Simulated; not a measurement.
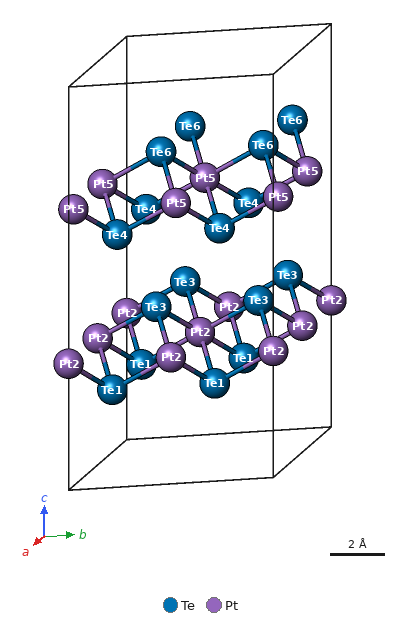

The input geometry (ball-and-stick view of the 2 × 2 repeat of the cell, with the vacuum cut short, seen slightly off an axis; atoms are numbered from 1 in the order of the input). An atom can appear more than once, as a periodic image.

**Geometry relaxation of PtTe₂ (part 1 of 2)**

System: PtTe₂ (slab, 6 atoms in the cell).
Method: DFT PBE+D3(BJ), scalar-relativistic, plane waves, PAW, PAW set soft_1, no spin polarisation.

The structure derives from an entry of the Crystallography Open Database. The input holds or restrains some coordinates. Forces given for the steps count only the free coordinates. Figures and captions count atoms from 1; the log counts them from 0 in places.

The program's output:
```
Engine: dft, x86_64-unknown-linux-gnu
Pseudopotentials: kind: paw
Pseudopotential: Te, paw, valence charge 16, recommended cutoff 420 eV (normal), [file]
Pseudopotential: Pt, paw, valence charge 18, recommended cutoff 420 eV (normal), [file]
Functional definition: PBE
  parameter kappa = 0.804
  parameter beta = 0.06672455060314922
  exchange = pbe_x(kappa = kappa, mu = beta*pi^2/3)
  correlation = pbe_c(beta = beta)
Crystal: 6 atoms, lattice volume = 316.313 Å³
Basis set: ecut = 420 eV, 6269 PW (Γ), exchange–correlation on 54×54×320 points (8 copies of the dense FFT grid, shifted against one another)
Bands: 60, of which v1, the nominal top of the filled ones, is band 50 counted from 1 (49 counted from 0)
Symmetry: 1 space group operations
k-points: 41 of 81 (time reversal used)
Non-local potential: Te, projectors of the file, l = 0: 2, l = 1: 2, l = 2: 2, l = 3: 1
Non-local potential: Pt, projectors of the file, l = 0: 3, l = 1: 2, l = 2: 2, l = 3: 1
PAW form: soft (Blöchl's): semilocal exchange-correlation on the pseudo side does not see the compensation charge
PAW one-centre angular grid: Te, 590 points (default); XC on 64 Gauss nodes
PAW one-centre angular grid: Pt, 590 points (default); XC on 64 Gauss nodes
Initial density: superposition of atomic densities (neutral atoms: chi_scale 0, normalization atom)
Initial wavefunctions: pseudopotential atomic-orbital guess
Functional: x = pbe(κ = 0.804, μ = 0.2195149727645171), c = pbe(β = 0.06672455060314922)
SCF iter   1: F=—  HF=-52975.121938 eV  |F-HF|=—  |Δ(HF+E_count)|=         —  Δρ=3.96e-2  dr2=4.61e0  ethr=3.10e-3  p=-0.000 e·Å  D=-1.57e-6 V/Å  ΔV_dip=0.00 eV  dr2_dipole=2.70e-9  V_vac-E_F(+/−)=4.31/4.31 eV  ⟨swp⟩=11.4  Hψ=11436  notcnv=0  defer=22
efield: sawtooth ramp at fractional position 0.8623 (placed from the atoms, in the widest stretch of the axis that holds none; the zero of the levels goes with the place), width 0.0400; the density the first Hamiltonian is built on has a dipole p = -0.000 e·Å; the dipole correction subtracts the counter field D = -1.57e-6 V/Å, which shifts the + side's vacuum level by +0.00 eV against the − side's; the planar-averaged density in the ramp window peaks in size at 2.1e-6 e/Å³
preconditioner: auto → Resta (q_TF=auto, 2.252 Å⁻¹)  ε∞=3.7  [insulator: Δε(μ)=0.178 eV  Ē_g=8.460 eV  σ=0.050 eV  W_gap=0.99  n_scr=70 (ndim 8)  ℏωp=13.8 eV  f_vac=0.481  D(μ)=0.05/eV (n_scr^D=0)  ε∞_Penn≈3.7  vacuum switching on, ρ_ref=5.2e-3 e/Å³]
SCF iter   2: F=—  HF=-52974.558133 eV  |F-HF|=—  |Δ(HF+E_count)|=   5.64e-1  Δρ=1.62e-2  dr2=1.68e0  ethr=3.10e-3  p=-0.000 e·Å  D=-1.14e-5 V/Å  ΔV_dip=0.00 eV  dr2_dipole=1.87e-7  V_vac-E_F(+/−)=4.74/4.74 eV  ⟨swp⟩=3.0  Hψ=5208  notcnv=0  defer=195
preconditioner: auto → LDOS  [metal: Δε(μ)=0.009 eV  Ē_g=8.723 eV  σ=0.050 eV  W_gap=0.10  n_scr=70 (ndim 8)  ℏωp=13.8 eV  f_vac=0.482  D(μ)=4.60/eV (n_scr^D=10)  β→1.0]
SCF iter   3: F=—  HF=-52974.291016 eV  |F-HF|=—  |Δ(HF+E_count)|=   2.67e-1  Δρ=5.15e-3  dr2=9.73e-2  ethr=1.68e-3  p=0.000 e·Å  D=2.54e-5 V/Å  ΔV_dip=-0.00 eV  dr2_dipole=1.07e-8  V_vac-E_F(+/−)=4.39/4.39 eV  ⟨swp⟩=2.7  Hψ=3065  notcnv=0  defer=193
SCF iter   4: F=—  HF=-52974.287001 eV  |F-HF|=—  |Δ(HF+E_count)|=   4.02e-3  Δρ=1.42e-3  dr2=1.02e-2  ethr=9.73e-5  p=0.000 e·Å  D=4.18e-5 V/Å  ΔV_dip=-0.00 eV  dr2_dipole=2.96e-7  V_vac-E_F(+/−)=4.25/4.25 eV  ⟨swp⟩=3.2  Hψ=4946  notcnv=0  defer=173
SCF iter   5: F=—  HF=-52974.284894 eV  |F-HF|=—  |Δ(HF+E_count)|=   2.11e-3  Δρ=4.39e-4  dr2=8.42e-4  ethr=1.02e-5  p=0.000 e·Å  D=2.70e-5 V/Å  ΔV_dip=-0.00 eV  dr2_dipole=7.86e-8  V_vac-E_F(+/−)=4.23/4.23 eV  ⟨swp⟩=2.0  Hψ=4233  notcnv=0  defer=173
SCF iter   6: F=—  HF=-52974.285364 eV  |F-HF|=—  |Δ(HF+E_count)|=   4.70e-4  Δρ=1.35e-4  dr2=1.36e-4  ethr=8.42e-7  p=0.000 e·Å  D=1.93e-5 V/Å  ΔV_dip=-0.00 eV  dr2_dipole=7.81e-8  V_vac-E_F(+/−)=4.22/4.22 eV  ⟨swp⟩=2.7  Hψ=4451  notcnv=0  defer=173
SCF iter   7: F=—  HF=-52974.285430 eV  |F-HF|=—  |Δ(HF+E_count)|=   6.57e-5  Δρ=5.08e-5  dr2=1.46e-5  ethr=1.36e-7  p=0.000 e·Å  D=1.03e-5 V/Å  ΔV_dip=-0.00 eV  dr2_dipole=4.42e-8  V_vac-E_F(+/−)=4.21/4.21 eV  ⟨swp⟩=2.0  Hψ=3938  notcnv=0  defer=173
SCF iter   8: F=—  HF=-52974.285433 eV  |F-HF|=—  |Δ(HF+E_count)|=   2.53e-6  Δρ=9.89e-6  dr2=3.77e-7  ethr=1.46e-8  p=0.000 e·Å  D=7.83e-6 V/Å  ΔV_dip=-0.00 eV  dr2_dipole=2.69e-8  V_vac-E_F(+/−)=4.21/4.21 eV  ⟨swp⟩=2.7  Hψ=3976  notcnv=0  defer=173
SCF iter   9: F=-52974.285433 eV  HF=-52974.285433 eV  |F-HF|=4.89e-8  |Δ(HF+E_count)|=   4.80e-7  Δρ=3.78e-6  dr2=8.09e-8  ethr=2.25e-10  p=0.000 e·Å  D=4.18e-6 V/Å  ΔV_dip=-0.00 eV  dr2_dipole=1.20e-8  V_vac-E_F(+/−)=4.21/4.21 eV  ⟨swp⟩=21.2  Hψ=23005  notcnv=0
SCF 1 converged in 9 iterations: F = -52974.285433 eV  dr2 = 8.09e-8
  greatest PAW one-centre occupation: 1.000 electrons in one spin orbital (limit 2), on the Pt atom at site 4 (counted from 0), in its partial waves of l = 0
relax step   1: F+E_penalty+E_count = -52974.28543294 eV  Δ(F+E_penalty+E_count) = +0.000e0 eV  max|allowed force component| = 1.159e-1 eV/Å  Δτ_max = 0.0000 Å  (9 SCF iters, dr2 threshold 2.25e-7 eV, accepted)
Initial density: handed on by an earlier stage of this run
Initial wavefunctions: those handed on with the density
iter 1 solved again at ethr=1.35e-4 eV; its pass at ethr=3.10e-3 eV (dr2=1.35e-1 eV) is discarded
SCF iter   1: F=—  HF=-52974.306180 eV  |F-HF|=—  |Δ(HF+E_count)|=         —  Δρ=1.12e-2  dr2=1.34e-1  ethr=1.35e-4  p=0.000 e·Å  D=7.30e-6 V/Å  ΔV_dip=-0.00 eV  dr2_dipole=6.60e-3  V_vac-E_F(+/−)=4.25/4.25 eV  ⟨swp⟩=1.5  Hψ=9894  notcnv=0  defer=175
efield: sawtooth ramp at fractional position 0.8623 (handed on by an earlier solve), width 0.0400; the density the first Hamiltonian is built on has a dipole p = 0.000 e·Å; the dipole correction subtracts the counter field D = 7.30e-6 V/Å, which shifts the + side's vacuum level by -0.00 eV against the − side's; the planar-averaged density in the ramp window peaks in size at 7.7e-6 e/Å³
preconditioner: auto → LDOS  [metal: Δε(μ)=0.002 eV  Ē_g=8.447 eV  σ=0.050 eV  W_gap=0.03  n_scr=70 (ndim 8)  ℏωp=13.8 eV  f_vac=0.493  D(μ)=4.51/eV (n_scr^D=10)  β→1.0]
SCF iter   2: F=—  HF=-52974.314598 eV  |F-HF|=—  |Δ(HF+E_count)|=   8.42e-3  Δρ=2.74e-3  dr2=7.18e-2  ethr=1.34e-4  p=-0.001 e·Å  D=-6.03e-4 V/Å  ΔV_dip=0.01 eV  dr2_dipole=1.03e-2  V_vac-E_F(+/−)=4.24/4.23 eV  ⟨swp⟩=2.6  Hψ=4486  notcnv=0  defer=175
SCF iter   3: F=—  HF=-52974.301951 eV  |F-HF|=—  |Δ(HF+E_count)|=   1.26e-2  Δρ=1.05e-3  dr2=1.04e-2  ethr=7.18e-5  p=-0.001 e·Å  D=-4.27e-4 V/Å  ΔV_dip=0.01 eV  dr2_dipole=2.34e-3  V_vac-E_F(+/−)=4.25/4.24 eV  ⟨swp⟩=2.1  Hψ=4480  notcnv=0  defer=175
SCF iter   4: F=—  HF=-52974.300584 eV  |F-HF|=—  |Δ(HF+E_count)|=   1.37e-3  Δρ=3.14e-4  dr2=3.08e-3  ethr=1.04e-5  p=-0.001 e·Å  D=-3.08e-4 V/Å  ΔV_dip=0.01 eV  dr2_dipole=1.52e-3  V_vac-E_F(+/−)=4.25/4.24 eV  ⟨swp⟩=2.0  Hψ=4231  notcnv=0  defer=175
SCF iter   5: F=—  HF=-52974.300524 eV  |F-HF|=—  |Δ(HF+E_count)|=   5.93e-5  Δρ=2.06e-4  dr2=1.10e-3  ethr=3.08e-6  p=0.000 e·Å  D=9.75e-7 V/Å  ΔV_dip=-0.00 eV  dr2_dipole=5.55e-4  V_vac-E_F(+/−)=4.25/4.25 eV  ⟨swp⟩=1.2  Hψ=2286  notcnv=0  defer=175
SCF iter   6: F=—  HF=-52974.300452 eV  |F-HF|=—  |Δ(HF+E_count)|=   7.27e-5  Δρ=5.93e-5  dr2=7.68e-5  ethr=1.10e-6  p=0.001 e·Å  D=3.10e-4 V/Å  ΔV_dip=-0.01 eV  dr2_dipole=4.33e-5  V_vac-E_F(+/−)=4.25/4.26 eV  ⟨swp⟩=2.0  Hψ=2755  notcnv=0  defer=175
SCF iter   7: F=—  HF=-52974.300501 eV  |F-HF|=—  |Δ(HF+E_count)|=   4.94e-5  Δρ=2.91e-5  dr2=7.44e-6  ethr=7.68e-8  p=0.001 e·Å  D=5.14e-4 V/Å  ΔV_dip=-0.01 eV  dr2_dipole=2.66e-6  V_vac-E_F(+/−)=4.25/4.26 eV  ⟨swp⟩=2.0  Hψ=2997  notcnv=0  defer=179
iter 8 did not close the SCF: its close was put off until two iterations running show no level that it waits for move by more than its bar (scf_convergence_deferred on its scf_iter line)
SCF iter   8: F=-52974.300503 eV  HF=-52974.300503 eV  |F-HF|=1.36e-7  |Δ(HF+E_count)|=   2.38e-6  Δρ=9.35e-6  dr2=6.84e-7  ethr=8.40e-10  p=0.001 e·Å  D=6.02e-4 V/Å  ΔV_dip=-0.01 eV  dr2_dipole=1.37e-7  V_vac-E_F(+/−)=4.25/4.26 eV  ⟨swp⟩=18.8  Hψ=22303  notcnv=0
iter 9 did not close the SCF: its close was put off until two iterations running show no level that it waits for move by more than its bar (scf_convergence_deferred on its scf_iter line)
SCF iter   9: F=-52974.300504 eV  HF=-52974.300504 eV  |F-HF|=3.25e-9  |Δ(HF+E_count)|=   3.94e-7  Δρ=3.21e-6  dr2=6.76e-8  ethr=6.84e-10  p=0.001 e·Å  D=6.32e-4 V/Å  ΔV_dip=-0.01 eV  dr2_dipole=6.85e-9  V_vac-E_F(+/−)=4.24/4.26 eV  ⟨swp⟩=11.9  Hψ=18754  notcnv=0
SCF iter  10: F=-52974.300504 eV  HF=-52974.300504 eV  |F-HF|=2.08e-9  |Δ(HF+E_count)|=   5.00e-8  Δρ=1.25e-6  dr2=8.72e-9  ethr=6.76e-11  p=0.001 e·Å  D=6.36e-4 V/Å  ΔV_dip=-0.01 eV  dr2_dipole=5.73e-11  V_vac-E_F(+/−)=4.24/4.26 eV  ⟨swp⟩=10.7  Hψ=17312  notcnv=0
SCF 2 converged in 10 iterations: F = -52974.300504 eV  dr2 = 8.72e-9
[... from here on the iterations of each SCF are left out, up to the last one ...]
relax step   2: F+E_penalty+E_count = -52974.30050394 eV  Δ(F+E_penalty+E_count) = -1.507e-2 eV  max|allowed force component| = 3.864e-1 eV/Å  Δτ_max = 0.1955 Å  (10 SCF iters, dr2 threshold 8.40e-7 eV, accepted)
efield: sawtooth ramp at fractional position 0.8623 (handed on by an earlier solve), width 0.0400; the density the first Hamiltonian is built on has a dipole p = 0.001 e·Å; the dipole correction subtracts the counter field D = 6.32e-4 V/Å, which shifts the + side's vacuum level by -0.01 eV against the − side's; the planar-averaged density in the ramp window peaks in size at 5.2e-6 e/Å³
preconditioner: auto → LDOS  [metal: Δε(μ)=0.018 eV  Ē_g=8.532 eV  σ=0.050 eV  W_gap=0.20  n_scr=70 (ndim 8)  ℏωp=13.8 eV  f_vac=0.497  D(μ)=4.06/eV (n_scr^D=10)  β→1.0]
SCF 3 converged in 7 iterations: F = -52974.325158 eV  dr2 = 9.04e-7
relax step   3: F+E_penalty+E_count = -52974.32515769 eV  Δ(F+E_penalty+E_count) = -2.465e-2 eV  max|allowed force component| = 8.903e-2 eV/Å  Δτ_max = 0.0891 Å  (7 SCF iters, dr2 threshold 9.33e-6 eV, accepted)
efield: sawtooth ramp at fractional position 0.8623 (handed on by an earlier solve), width 0.0400; the density the first Hamiltonian is built on has a dipole p = 0.000 e·Å; the dipole correction subtracts the counter field D = 2.37e-5 V/Å, which shifts the + side's vacuum level by -0.00 eV against the − side's; the planar-averaged density in the ramp window peaks in size at 7.4e-6 e/Å³
preconditioner: auto → LDOS  [metal: Δε(μ)=0.035 eV  Ē_g=8.579 eV  σ=0.050 eV  W_gap=0.38  n_scr=70 (ndim 8)  ℏωp=13.8 eV  f_vac=0.506  D(μ)=3.66/eV (n_scr^D=10)  β→1.0]
SCF 4 converged in 10 iterations: F = -52974.327834 eV  dr2 = 1.94e-9
relax step   4: F+E_penalty+E_count = -52974.32783413 eV  Δ(F+E_penalty+E_count) = -2.676e-3 eV  max|allowed force component| = 1.139e-1 eV/Å  Δτ_max = 0.1934 Å  (10 SCF iters, dr2 threshold 4.95e-7 eV, accepted)
efield: sawtooth ramp at fractional position 0.8623 (handed on by an earlier solve), width 0.0400; the density the first Hamiltonian is built on has a dipole p = -0.000 e·Å; the dipole correction subtracts the counter field D = -3.28e-6 V/Å, which shifts the + side's vacuum level by +0.00 eV against the − side's; the planar-averaged density in the ramp window peaks in size at 5.3e-6 e/Å³
preconditioner: auto → LDOS  [metal: Δε(μ)=0.020 eV  Ē_g=8.578 eV  σ=0.050 eV  W_gap=0.22  n_scr=70 (ndim 8)  ℏωp=13.8 eV  f_vac=0.502  D(μ)=3.87/eV (n_scr^D=10)  β→1.0]
SCF 5 converged in 7 iterations: F = -52974.331297 eV  dr2 = 1.39e-7
relax step   5: F+E_penalty+E_count = -52974.33129710 eV  Δ(F+E_penalty+E_count) = -3.463e-3 eV  max|allowed force component| = 2.527e-2 eV/Å  Δτ_max = 0.0523 Å  (7 SCF iters, dr2 threshold 8.11e-7 eV, accepted)
efield: sawtooth ramp at fractional position 0.8623 (handed on by an earlier solve), width 0.0400; the density the first Hamiltonian is built on has a dipole p = 0.000 e·Å; the dipole correction subtracts the counter field D = 2.85e-6 V/Å, which shifts the + side's vacuum level by -0.00 eV against the − side's; the planar-averaged density in the ramp window peaks in size at 3.9e-6 e/Å³
preconditioner: auto → LDOS  [metal: Δε(μ)=0.022 eV  Ē_g=8.571 eV  σ=0.050 eV  W_gap=0.24  n_scr=70 (ndim 8)  ℏωp=13.8 eV  f_vac=0.501  D(μ)=3.94/eV (n_scr^D=10)  β→1.0]
SCF 6 converged in 7 iterations: F = -52974.331576 eV  dr2 = 2.19e-8
relax step   6: F+E_penalty+E_count = -52974.33157629 eV  Δ(F+E_penalty+E_count) = -2.792e-4 eV  max|allowed force component| = 1.264e-2 eV/Å  Δτ_max = 0.0225 Å  (7 SCF iters, dr2 threshold 3.99e-8 eV, accepted)
efield: sawtooth ramp at fractional position 0.8623 (handed on by an earlier solve), width 0.0400; the density the first Hamiltonian is built on has a dipole p = 0.000 e·Å; the dipole correction subtracts the counter field D = 1.16e-5 V/Å, which shifts the + side's vacuum level by -0.00 eV against the − side's; the planar-averaged density in the ramp window peaks in size at 3.7e-6 e/Å³
preconditioner: auto → LDOS  [metal: Δε(μ)=0.022 eV  Ē_g=8.569 eV  σ=0.050 eV  W_gap=0.24  n_scr=70 (ndim 8)  ℏωp=13.8 eV  f_vac=0.502  D(μ)=3.92/eV (n_scr^D=10)  β→1.0]
SCF 7 converged in 6 iterations: F = -52974.331559 eV  dr2 = 1.83e-9
relax step   7: F+E_penalty+E_count = -52974.33155900 eV  Δ(F+E_penalty+E_count) = +1.729e-5 eV  max|allowed force component| = 1.895e-2 eV/Å  Δτ_max = 0.0028 Å  (6 SCF iters, rejected (line search))
SCF iter   1: F=—  HF=-52974.331528 eV  |F-HF|=—  |Δ(HF+E_count)|=         —  Δρ=1.08e-4  dr2=1.03e-5  ethr=1.34e-7  p=-0.000 e·Å  D=-8.16e-6 V/Å  ΔV_dip=0.00 eV  dr2_dipole=9.37e-9  V_vac-E_F(+/−)=4.22/4.22 eV  ⟨swp⟩=3.1  Hψ=4519  notcnv=0  defer=146
efield: sawtooth ramp at fractional position 0.8623 (handed on by an earlier solve), width 0.0400; the density the first Hamiltonian is built on has a dipole p = -0.000 e·Å; the dipole correction subtracts the counter field D = -8.16e-6 V/Å, which shifts the + side's vacuum level by +0.00 eV against the − side's; the planar-averaged density in the ramp window peaks in size at 3.8e-6 e/Å³
preconditioner: auto → LDOS  [metal: Δε(μ)=0.022 eV  Ē_g=8.568 eV  σ=0.050 eV  W_gap=0.24  n_scr=70 (ndim 8)  ℏωp=13.8 eV  f_vac=0.502  D(μ)=3.94/eV (n_scr^D=10)  β→1.0]
SCF iter   2: F=—  HF=-52974.331525 eV  |F-HF|=—  |Δ(HF+E_count)|=   2.88e-6  Δρ=2.17e-5  dr2=3.06e-6  ethr=1.03e-8  p=-0.000 e·Å  D=-1.32e-6 V/Å  ΔV_dip=0.00 eV  dr2_dipole=2.88e-7  V_vac-E_F(+/−)=4.22/4.22 eV  ⟨swp⟩=2.0  Hψ=4675  notcnv=0  defer=150
SCF iter   3: F=—  HF=-52974.331589 eV  |F-HF|=—  |Δ(HF+E_count)|=   6.36e-5  Δρ=1.11e-5  dr2=8.63e-7  ethr=3.06e-9  p=-0.000 e·Å  D=-9.12e-7 V/Å  ΔV_dip=0.00 eV  dr2_dipole=3.01e-9  V_vac-E_F(+/−)=4.22/4.22 eV  ⟨swp⟩=2.0  Hψ=4248  notcnv=0  defer=150
SCF iter   4: F=—  HF=-52974.331588 eV  |F-HF|=—  |Δ(HF+E_count)|=   1.70e-7  Δρ=3.08e-6  dr2=6.71e-8  ethr=8.63e-10  p=-0.000 e·Å  D=-1.27e-7 V/Å  ΔV_dip=0.00 eV  dr2_dipole=4.57e-11  V_vac-E_F(+/−)=4.22/4.22 eV  ⟨swp⟩=2.0  Hψ=4080  notcnv=0  defer=150
SCF iter   5: F=—  HF=-52974.331588 eV  |F-HF|=—  |Δ(HF+E_count)|=   1.53e-8  Δρ=1.17e-6  dr2=1.21e-8  ethr=6.71e-11  p=0.000 e·Å  D=7.83e-7 V/Å  ΔV_dip=-0.00 eV  dr2_dipole=1.24e-9  V_vac-E_F(+/−)=4.22/4.22 eV  ⟨swp⟩=2.0  Hψ=3297  notcnv=0  defer=150
SCF iter   6: F=-52974.331588 eV  HF=-52974.331588 eV  |F-HF|=7.20e-10  |Δ(HF+E_count)|=  4.44e-10  Δρ=2.45e-7  dr2=8.56e-10  ethr=9.99e-12  p=0.000 e·Å  D=6.34e-7 V/Å  ΔV_dip=-0.00 eV  dr2_dipole=2.50e-10  V_vac-E_F(+/−)=4.22/4.22 eV  ⟨swp⟩=14.8  Hψ=17111  notcnv=0
SCF 8 converged in 6 iterations: F = -52974.331588 eV  dr2 = 8.56e-10
relax step   8: F+E_penalty+E_count = -52974.33158839 eV  Δ(F+E_penalty+E_count) = -1.210e-5 eV  max|allowed force component| = 5.907e-4 eV/Å  Δτ_max = 0.0013 Å  (6 SCF iters, accepted)
```

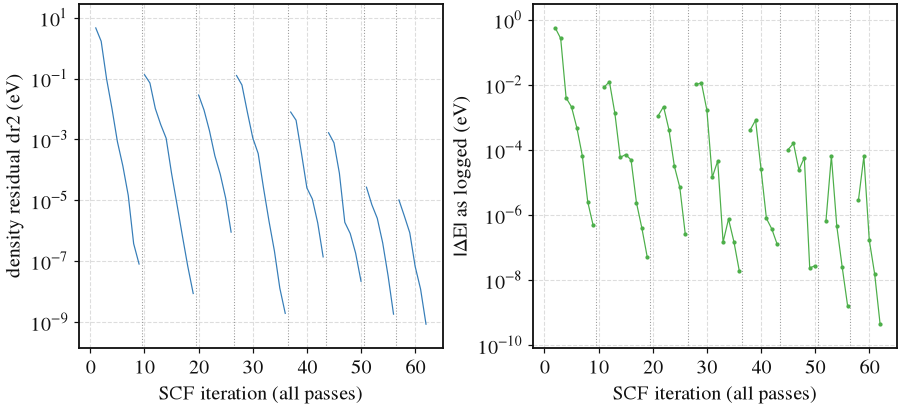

Convergence of the self-consistent field: density residual dr2 and size of the energy change against the SCF iteration. The dotted lines part the SCF passes of the relaxation: geometry steps, rejected trials and re-solves on a re-selected basis. The 8 passes take 6 to 10 iterations each, 62 in all.

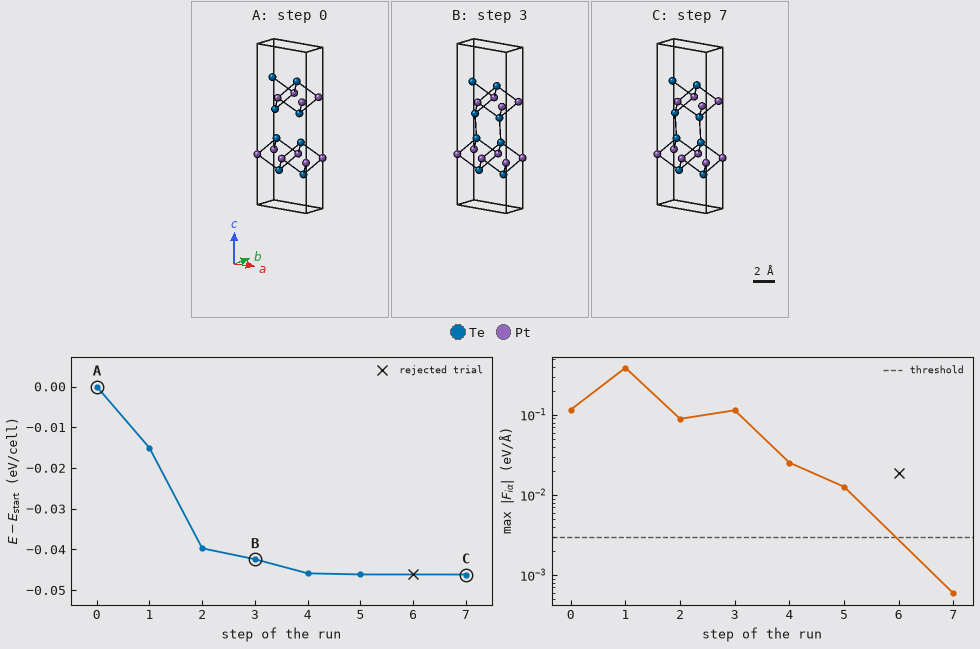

Frames of the restrained relaxation (ball-and-stick view of the 2 × 1 repeat of the cell, with the vacuum cut short, seen slightly off an axis) above the curves, on which the letters mark them (the first geometry is step 0 here and step 1 in the log).

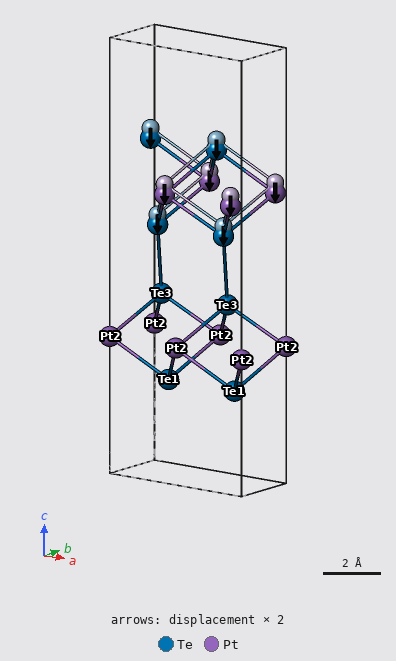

Start (faint) and end (solid) with the displacements as black arrows, magnified 2 times (ball-and-stick view of the 2 × 1 repeat of the cell, with the vacuum cut short, seen slightly off an axis). Over 7 geometry steps the energy falls by 46.2 meV per cell of the calculation. The largest force component goes from 0.12 to 0.00059 eV/Å. The line search rejected the trial step at point 6 (counted from 0) and went back. Pt5 moves most: 0.37 Å. Largest moves by element: Pt 0.37 Å, Te 0.37 Å. The lattice vectors keep their values. Among the contacts that change: Te3–Te4 3.525 → 3.221 Å, Pt2–Te3 2.683 → 2.677 Å. (Atoms are counted from 1 in the order of the input.)
